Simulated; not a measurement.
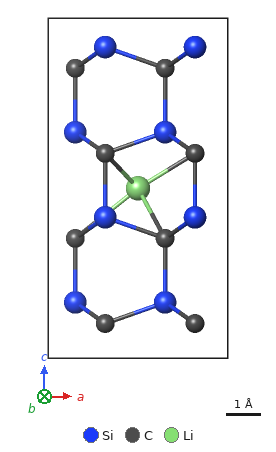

A defect cell of composition LiSi16C16 (cell charge +1), before the relaxation. The picture is a ball-and-stick view of the cell of the calculation (origin shifted), seen along the b axis.

Case: Li interstitial, charge +1, atoms relaxed.

Computed with DFT PBE, scalar-relativistic, plane waves, PAW.

Input file:
```yaml
crystal:
  lattice:
    - [6.1838730322, 0.0, 0.0]
    - [-3.0919365161, 5.3553911397, 0.0]
    - [0.0, 0.0, 10.1485845858]
  atoms:
    - { symbol: Si, position: [0.1666666667, 0.3333333333, 0.2497908536] }
    - { symbol: Si, position: [0.1666666667, 0.3333333333, 0.7497908536] }
    - { symbol: Si, position: [0.1666666667, 0.8333333333, 0.2497908536] }
    - { symbol: Si, position: [0.1666666667, 0.8333333333, 0.7497908536] }
    - { symbol: Si, position: [0.6666666667, 0.3333333333, 0.2497908536] }
    - { symbol: Si, position: [0.6666666667, 0.3333333333, 0.7497908536] }
    - { symbol: Si, position: [0.6666666667, 0.8333333333, 0.2497908536] }
    - { symbol: Si, position: [0.6666666667, 0.8333333333, 0.7497908536] }
    - { symbol: Si, position: [0.3333333333, 0.1666666667, 0.4997908536] }
    - { symbol: Si, position: [0.3333333333, 0.1666666667, 0.9997908536] }
    - { symbol: Si, position: [0.3333333333, 0.6666666667, 0.4997908536] }
    - { symbol: Si, position: [0.3333333333, 0.6666666667, 0.9997908536] }
    - { symbol: Si, position: [0.8333333333, 0.1666666667, 0.4997908536] }
    - { symbol: Si, position: [0.8333333333, 0.1666666667, 0.9997908536] }
    - { symbol: Si, position: [0.8333333333, 0.6666666667, 0.4997908536] }
    - { symbol: Si, position: [0.8333333333, 0.6666666667, 0.9997908536] }
    - { symbol: C, position: [0.1666666667, 0.3333333333, 0.4377091464] }
    - { symbol: C, position: [0.1666666667, 0.3333333333, 0.9377091464] }
    - { symbol: C, position: [0.1666666667, 0.8333333333, 0.4377091464] }
    - { symbol: C, position: [0.1666666667, 0.8333333333, 0.9377091464] }
    - { symbol: C, position: [0.6666666667, 0.3333333333, 0.4377091464] }
    - { symbol: C, position: [0.6666666667, 0.3333333333, 0.9377091464] }
    - { symbol: C, position: [0.6666666667, 0.8333333333, 0.4377091464] }
    - { symbol: C, position: [0.6666666667, 0.8333333333, 0.9377091464] }
    - { symbol: C, position: [0.3333333333, 0.1666666667, 0.1877091464] }
    - { symbol: C, position: [0.3333333333, 0.1666666667, 0.6877091464] }
    - { symbol: C, position: [0.3333333333, 0.6666666667, 0.1877091464] }
    - { symbol: C, position: [0.3333333333, 0.6666666667, 0.6877091464] }
    - { symbol: C, position: [0.8333333333, 0.1666666667, 0.1877091464] }
    - { symbol: C, position: [0.8333333333, 0.1666666667, 0.6877091464] }
    - { symbol: C, position: [0.8333333333, 0.6666666667, 0.1877091464] }
    - { symbol: C, position: [0.8333333333, 0.6666666667, 0.6877091464] }
    - { symbol: Li, position: [0.0158121757, -0.0042667072, 0.0850446863] }
total_charge: 1
basis:
  ecutwfc: 420
  xc_grid: 2
kpoints:
  mp_grid: { grid: [2, 2, 2], shift: [0.0, 0.0, 0.0] }
hamiltonian:
  xc: pbe
scf:
  occupations: { method: gaussian, width: 0.02 }
output:
  forces: true
  stress: false
  eigenvalues: true
  write_density: true
  write_potential: true
  elf: true
  volumetric_format: npy
relax:
  adjacent_minimum: "off"
  f_tol: 0.02
  max_steps: 60
```

Run as
```bash
dft run input.yaml --threads 4 --pin off --max-ram 8192MiB --backend cpu --events-out ev --progress --plain --runs-dir out
```

> Predict the outcome.

The atom that moves furthest is Li33 (0.30 Å roughly along [−1 0 2]). Largest moves by element: Li 0.30 Å, Si 0.09 Å, C 0.07 Å. The cell stays as it was. Near-neighbour distances that change, for instance: Si10–Li33 1.909 → 2.207 Å, C20–Li33 2.248 → 2.513 Å, Si16–Li33 1.966 → 2.207 Å, C29–Li33 2.161 → 1.938 Å. Among the angles between lasting bonds that change: C24–Li33–C25 171.8° → 157.7°, C29–Li33–C31 94.5° → 106.1°, C18–Li33–C31 169.3° → 157.7°. The energy falls by 1.109 eV per cell of the calculation in 4 accepted moves (5 points after the start). The largest force component goes from 3.8 to 0.015 eV/Å. 1 step only repeated the SCF at the same geometry.

The end point in the same view:

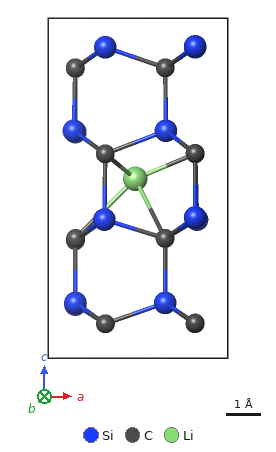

Limits of the set-up: the periodic images lie only 6.2 Å apart, so the values are limited by the cell's size; the cell is charged, on a uniform background, and energies carry no finite-size correction.

Time and hardware: a run of the PBE relaxation behind this (33 atoms in its input) took 26 s of wall time on 4 threads of Arm Neoverse V2, with a peak memory of 1.1 GiB. The host was shared, and the program was a development build.
